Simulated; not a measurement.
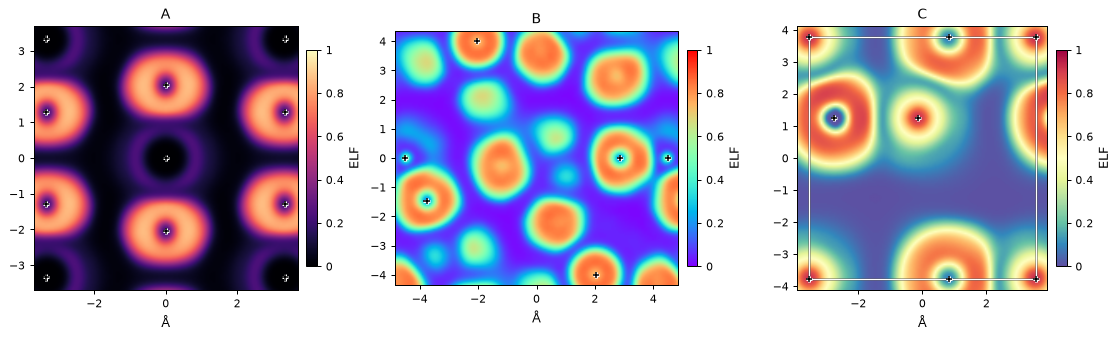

The ELF of 3 systems, each on a plane through atoms (crosses mark nuclei in the plane).

All numbers below come from Kohn-Sham DFT of a periodic cell, PBEsol, built-in PAW.

System 1: Cd₂SeS, the (110) plane of the conventional cell. Space group P3m1; a cell that goes back to a database of computed crystals (as listed there, or changed since), not necessarily the ambient phase; computed pressure about −4 GPa in this cell.

System 2: SnO₂, the (100) plane of the conventional cell. Space group Imma; a cell that goes back to a database of computed crystals (as listed there, or changed since), not necessarily the ambient phase; computed pressure about 6 GPa in this cell.

```cif
data_structure
_symmetry_space_group_name_H-M 'P 1'
_symmetry_Int_Tables_number 1
_cell_length_a 6.3651
_cell_length_b 6.6895
_cell_length_c 6.6887
_cell_angle_alpha 90.000
_cell_angle_beta 90.000
_cell_angle_gamma 90.000
_cell_volume 284.80
loop_
_atom_site_label
_atom_site_type_symbol
_atom_site_fract_x
_atom_site_fract_y
_atom_site_fract_z
_atom_site_occupancy
Sn1 Sn 0.75000 0.25000 0.25000 1
Sn2 Sn 0.25000 0.75000 0.75000 1
Sn3 Sn 0.25000 0.25000 0.25000 1
Sn4 Sn 0.75000 0.75000 0.75000 1
Sn5 Sn 0.00000 0.25000 0.75360 1
Sn6 Sn 0.50000 0.75000 0.25360 1
Sn7 Sn 0.00000 0.75000 0.24640 1
Sn8 Sn 0.50000 0.25000 0.74640 1
O1 O 0.24728 0.25000 0.55650 1
O2 O 0.74728 0.75000 0.05650 1
O3 O 0.25272 0.75000 0.05650 1
O4 O 0.75272 0.25000 0.55650 1
O5 O 0.00000 0.05650 0.24594 1
O6 O 0.50000 0.55650 0.74594 1
O7 O 0.00000 0.44351 0.24594 1
O8 O 0.50000 0.94350 0.74594 1
O9 O 0.50000 0.05650 0.25406 1
O10 O 0.00000 0.55649 0.75406 1
O11 O 0.24728 0.75000 0.44350 1
O12 O 0.74728 0.25000 0.94350 1
O13 O 0.50000 0.44351 0.25406 1
O14 O 0.00000 0.94350 0.75406 1
O15 O 0.25272 0.25000 0.94350 1
O16 O 0.75272 0.75000 0.44350 1
```

System 3: HfSiO₄, the (111) plane of the conventional cell. Space group I4₁/amd; computed pressure about −8 GPa in this cell.

```
CELL_PARAMETERS angstrom
6.65899 0.00000 0.00000
0.00000 6.65899 0.00000
0.00000 0.00000 6.04167
ATOMIC_POSITIONS crystal
Hf 0.00000 0.00000 0.00000
Hf 0.50000 0.50000 0.50000
Hf 0.00000 0.50000 0.25000
Hf 0.50000 0.00000 0.75000
Si 0.00000 0.00000 0.50000
Si 0.50000 0.50000 0.00000
Si 0.50000 0.00000 0.25000
Si 0.00000 0.50000 0.75000
O 0.31550 0.50000 0.18020
O 0.81550 0.00000 0.68020
O 0.00000 0.31550 0.93020
O 0.50000 0.81550 0.43020
O 0.18450 0.00000 0.68020
O 0.68450 0.50000 0.18020
O 0.50000 0.18450 0.43020
O 0.00000 0.68450 0.93020
O 0.31550 0.00000 0.06980
O 0.81550 0.50000 0.56980
O 0.00000 0.18450 0.31980
O 0.50000 0.68450 0.81980
O 0.68450 0.00000 0.06980
O 0.18450 0.50000 0.56980
O 0.00000 0.81550 0.31980
O 0.50000 0.31550 0.81980
```

Match each panel to its system.

Answer. Panel A is system 2, SnO₂: the plane holds Sn and O. Sn–O (2.05 Å): the ELF peaks at about 0.80 in the valence shell of O, 0.6 Å from its nucleus, and is about 0.25 at the midpoint (no shared electron pair shows on this line). Panel B is system 3, HfSiO₄: the plane holds Hf, Si and O. Si–O (1.64 Å): the ELF peaks at about 0.85 between the atoms; a polar covalent bond. Panel C is system 1, Cd₂SeS: the plane holds Cd, Se and S. Cd–S (2.61 Å): the ELF peaks at about 0.90 in the valence shell of S, 0.9 Å from its nucleus, and drops to about 0.15 between the two atoms.

Run times: 3 timed runs behind this (PBEsol single point; inputs of 4 to 12 atoms) needed 5.2 to 12 s of wall time each, on 1 to 4 threads of Arm Neoverse V1 or Intel Xeon at 2.3 GHz. Launch command of the longest: `dft run input.yaml --threads 4 --pin off --max-ram 11264MiB --backend cpu --events-out ev --progress --plain --runs-dir out`. The hosts were shared with other jobs. The program was a development build.
